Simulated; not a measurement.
Al$_{2}$O$_{3}$ (5 atoms in the cell), run with an electronic-structure code.

```
crystal:
  lattice:
    - [1.5173981274, 0.8497881108, 5.8350819569]
    - [-1.5173981274, 0.8497881108, 5.8350819569]
    - [0.0, -1.6995762216, 5.8350819569]
  atoms:
    - { symbol: Al, position: [0.8070510711, 0.8070510711, 0.8070510711] }
    - { symbol: Al, position: [0.3068118166, 0.3068118166, 0.3068118166] }
    - { symbol: O, position: [0.9718033348, 0.9718033348, 0.9718033348] }
    - { symbol: O, position: [0.4178720002, 0.4178720002, 0.4178720002] }
    - { symbol: O, position: [0.1934607572, 0.1934607572, 0.1934607572] }
basis:
  ecutwfc: 420
kpoints:
  mp_grid: { grid: [12, 11, 13] }
hamiltonian:
  xc: pbe
scf:
  occupations: { method: gaussian, width: 0.05 }
  max_iter: 60
output:
  forces: true
  eigenvalues: true
  stress: true
```

Command:
```bash
dft run input.yaml --threads 1 --pin off --max-ram 2560MiB --backend cpu --events-out ev --progress --plain --runs-dir out
```

How does the iteration go?

The run converged; it took 6 iterations. The residual falls at every step. The program put off closing at iteration 5, as it still lacked some of its checks. The input holds an odd setting (a mesh that breaks the symmetry), but it does no harm here: the energy lies within 1 meV per atom of a run with usual settings.

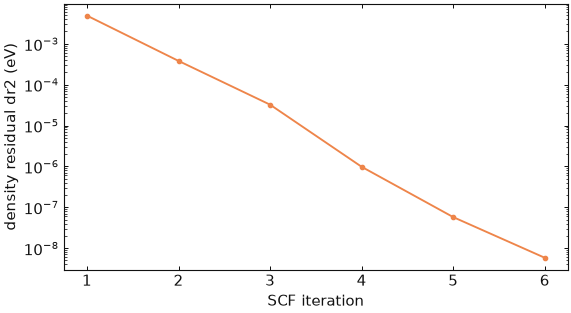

SCF iterations of a calculation: density residual dr2. The starting density is a sum of atomic densities corrected by a trained network.

Run times: of two timed runs behind this (inputs of 5 atoms), the shorter took 57 s of wall time and the longer 98 s, on one thread of Arm Neoverse N1. For example: PBE single point, 57 s. The hosts were shared, so the times are rough. The program was a development build.
